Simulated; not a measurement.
System: Cu, space group Fm-3m (No. 225).

The given structure:
```yaml
crystal:
  lattice:
    - [0.00000, -1.80750, -1.80750]
    - [0.00000, 1.80750, -1.80750]
    - [3.61500, 0.00000, 0.00000]
  atoms:
    - { symbol: Cu, position: [0.50000, 0.50000, 0.50000] }
    - { symbol: Cu, position: [0.00000, 0.00000, 0.00000] }
```

Displacement pattern for amplitude 1 (x, y, z for each atom, in the order of the cell):
| atom | x | y | z |
| --- | --- | --- | --- |
| Cu1 | 0.00 | 0.71 | 0.71 |
| Cu2 | 0.00 | −0.71 | −0.71 |

Method: a normal mode of the cell frozen into a crystal at growing amplitude, by plane-wave density functional theory with PAW datasets, free energies less that of the undisturbed cell, pressure positive in compression; scalar-relativistic. Level: LDA, no spin polarisation.

wave cutoff 420 eV; k mesh 18×18×14; occupations Gaussian; smearing width 0.15 eV; k shift (0, 0, 0) (mesh steps); start as given.

The points at mode amplitude −0.225, −0.075, 0.15 and 0.3 follow from computed ones by symmetry.

Describe the result: the energy change, force along the mode and pressure against mode amplitude. The mode amplitude takes the values −0.3000, −0.2250, −0.1500, −0.0750, 0.0000, 0.0375, 0.0750, 0.1125, 0.1500, 0.1875, 0.2250, 0.2625, 0.3000 Å.

The energy rises on both sides of the starting structure, which is therefore the lowest of these points. The energy change is 456.1 meV/cell at mode amplitude −0.3000 Å and 456.1 meV/cell at 0.3000 Å; the lowest computed point is at mode amplitude 0.0000 Å (0.0 meV/cell), and no other minimum shows. The force along the mode falls from 2.59 eV/Å at mode amplitude −0.3000 Å to −2.59 eV/Å at 0.3000 Å, and changes sign near 0.000 Å. The pressure goes from −1.3 GPa at mode amplitude −0.3000 Å to −1.3 GPa at 0.3000 Å, not monotonically, with a low of −12.5 GPa at 0.0000 Å. The harmonic force constant k (E = k x²/2 near the start) is 11.6 eV/Å².

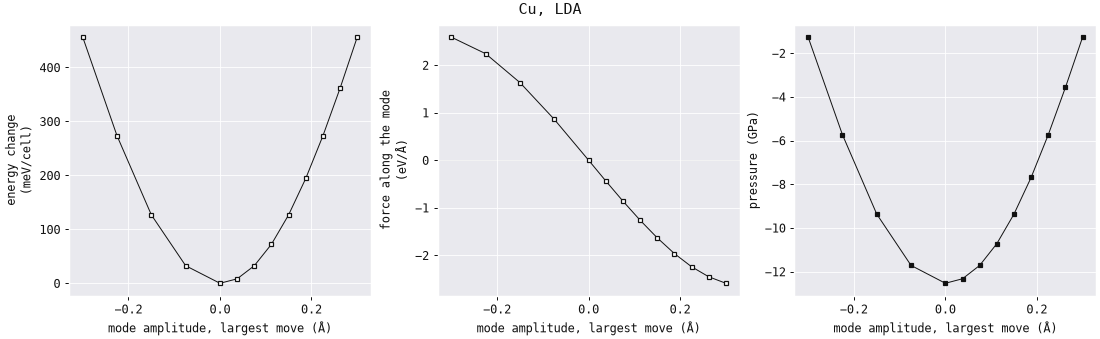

Note: reference crystal is not relaxed.

Cost: 9 of the runs behind this (LDA single point; inputs of 2 atoms) needed 9.4 to 14 s of wall time each (median 11 s), on 2 threads of Intel Xeon Platinum 8259CL (Skylake/Cascade Lake). Launch command: `dft run input.yaml --threads 2 --pin off --max-ram 5120MiB --backend cpu --events-out ev --progress --plain --runs-dir out`. The hosts were shared, so the times are rough. The program was a development build.
